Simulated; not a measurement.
The calculation's input:

```
crystal:
  lattice:
    - [0.0, 0.0, -2.8181728456]
    - [-2.573490222, -2.573490222, -1.4090864228]
    - [-10.2939608881, 10.2939608881, -0.8454518537]
  atoms:
    - { symbol: Ge, position: [0.48125, 0.5, 0.0625] }
    - { symbol: Ge, position: [-0.24375, 0.5, 0.8125] }
    - { symbol: Ge, position: [0.33125, 0.5, 0.5625] }
    - { symbol: Ge, position: [-0.09375, 0.5, 0.3125] }
    - { symbol: Ge, position: [-0.05625, 1.0, 0.1875] }
    - { symbol: Ge, position: [0.21875, 1.0, 0.9375] }
    - { symbol: Ge, position: [-0.20625, 1.0, 0.6875] }
    - { symbol: Ge, position: [0.36875, 1.0, 0.4375] }
basis:
  ecutwfc: 500
kpoints:
  mp_grid: { grid: [22, 16, 4] }
hamiltonian:
  xc: r2scan
scf:
  occupations: { method: gaussian, width: 0.15 }
output:
  forces: true
  stress: true
  eigenvalues: true
  write_density: true
  write_potential: true
  elf: true
  volumetric_format: npy
```

Launched as:

```sh
dft run input.yaml --threads 2 --pin off --max-ram 5120MiB --backend cpu --events-out ev --progress --plain --runs-dir out
```

Below, planes, directions and counts refer to the conventional cell (a = 2.82 Å, b = 3.90 Å, c = 14.58 Å, α = 88.80°, β = 86.68°, γ = 68.84°).

Space group P-1; a cell that goes back to a database of computed crystals (as listed there, or changed since), not necessarily the ambient phase.

These are results of DFT r2SCAN, scalar-relativistic, plane waves, PAW, not measurements.

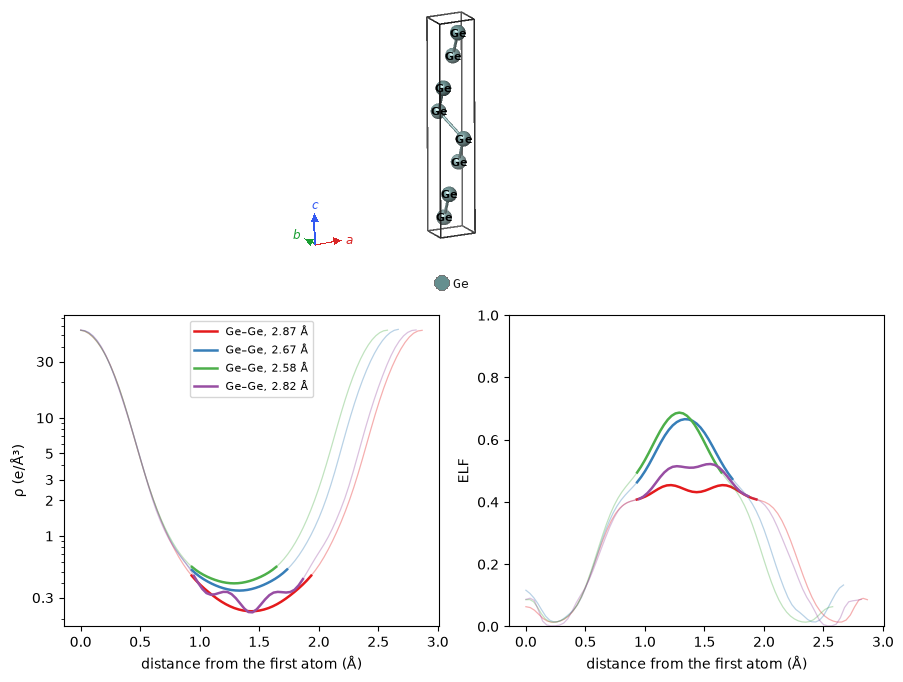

Ge. Valence pseudo-density and electron localisation function along straight lines between neighbouring atoms. Thin, pale parts lie inside the atomic spheres. The structure is drawn too.

In a PAW calculation such maps are meaningful between the atoms, not at the nuclei.

**Compare the contacts.**

Ge–Ge (2.87 Å): ρ is about 0.23 e/Å³ halfway; the ELF is about 0.45 at the midpoint.
Ge–Ge (2.67 Å): ρ at the midpoint is about 0.34 e/Å³; the ELF peaks at about 0.65 between the atoms.
Ge–Ge (2.58 Å): the density is about 0.4 e/Å³ at the midpoint; the ELF peaks at about 0.70 between the atoms.
Ge–Ge (2.82 Å): ρ is about 0.23 e/Å³ halfway; the ELF is about 0.50 at the midpoint.

Run time: the r2SCAN single point behind this (8 atoms in its input) took 3.6 min (wall time) on 2 threads of Intel Xeon 6975P-C (Granite Rapids), with a peak memory of 4.6 GiB. The host was shared, so the time is rough. The program was a development build.
